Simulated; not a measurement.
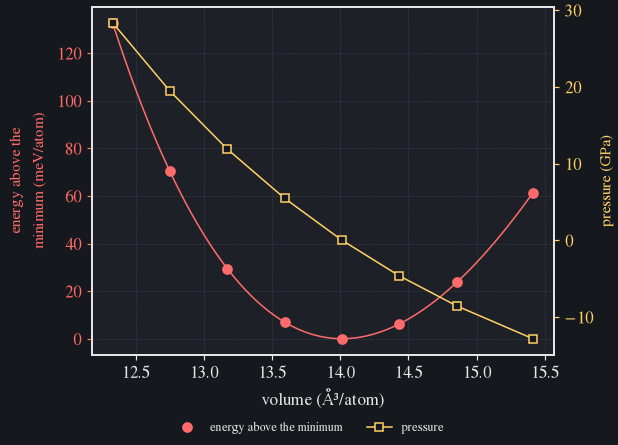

The plot gives the computed energy above the minimum and pressure against volume for Al₂Ru, space group I4/mmm (No. 139).

Structure:
```
CELL_PARAMETERS angstrom
-1.57486 1.57486 4.23724
1.57486 -1.57486 4.23724
1.57486 1.57486 -4.23724
ATOMIC_POSITIONS crystal
Al 0.65936 0.65936 0.00000
Al 0.34064 0.34064 0.00000
Ru 0.00000 0.00000 0.00000
```

How it was computed, with an electronic-structure code: third-order Birch-Murnaghan fit to density functional energies at scaled volumes of the given relaxed cell, shape and atoms relaxed at each volume (as far as symmetry leaves them free); energies count from the fitted minimum; plane waves with PAW datasets, Γ-centred k mesh. Level: PBE, no spin polarisation.

wave cutoff 420 eV; k mesh 18×18×18; occupations Gaussian; smearing width 0.1 eV.

Question: Give the fitted equation-of-state parameters.

Answer: A third-order Birch–Murnaghan fit gives V0 = 14.01 Å³/atom, B0 = 167 GPa and B′ = 4.4.

Question: Read off the course of the pressure.

Answer: It falls from 28.37 GPa at volume 12.331 Å³/atom to −12.83 GPa at 15.413 Å³/atom, and changes sign near 14.01 Å³/atom.

Question: Is there a gap?

Answer: No, the levels on the k mesh show a metal at every point.

Wall time of the runs with 3 atoms in the input, where recorded: PBE fixed-volume relaxation (7 runs), 45 to 60 s each on one thread (processor not recorded); PBE cell relaxation, 65 s on one thread of Arm Neoverse V2. This isn't a like-for-like benchmark. Some hosts were shared, so the times are rough. The program was a development build.
